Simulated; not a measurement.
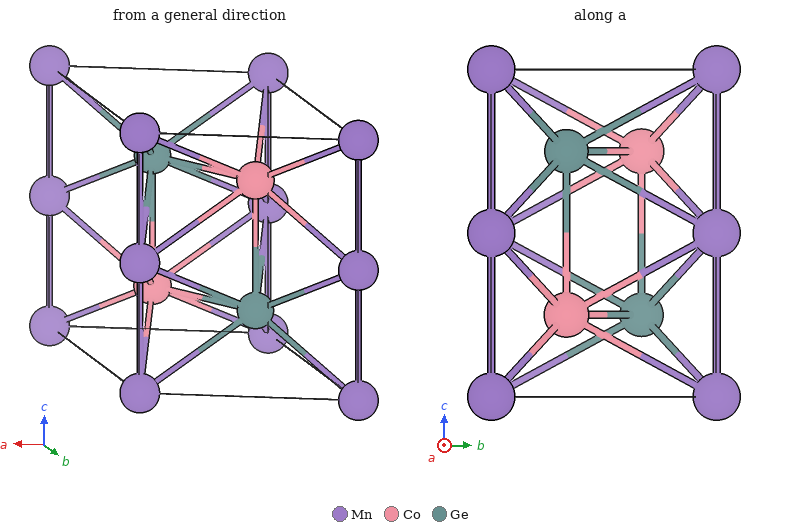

An orthographic ball-and-stick view of the structure, from a general direction and along the a axis. The conventional unit cell is drawn as a box.

Bonds are drawn for Co–Ge up to 2.98 Å, Co–Mn up to 2.96 Å, Ge–Mn up to 3.37 Å, Mn–Mn up to 2.96 Å (cut-off distances).

> What ratio of elements does the structure have?

MnCoGe. The cell holds 2 Mn, 2 Co, 2 Ge, counting shared atoms by their share.

> What kind of lattice is this?

Primitive hexagonal.

> What is the Hermann-Mauguin symbol of the space group?

P6_3/mmc (No. 194), with Mn on 2a, Co on 2d and Ge on 2c.

> Structure type?

ZrBeSi type.

> Does the bonding give isolated units, chains, sheets or a framework?

The bonds build a three-dimensional framework.

Starting structure: a structure listed in the Materials Project. Earlier steps of the study may have refined or changed the cell and positions. It went into a calculation with the program.

Time and hardware: the PBE single point behind this (6 atoms in its input) needed 13 s on one thread of Intel Xeon Platinum 8488C (Sapphire Rapids), with a peak memory of 0.54 GiB. The host was shared, so the time is rough. The program was a development build.
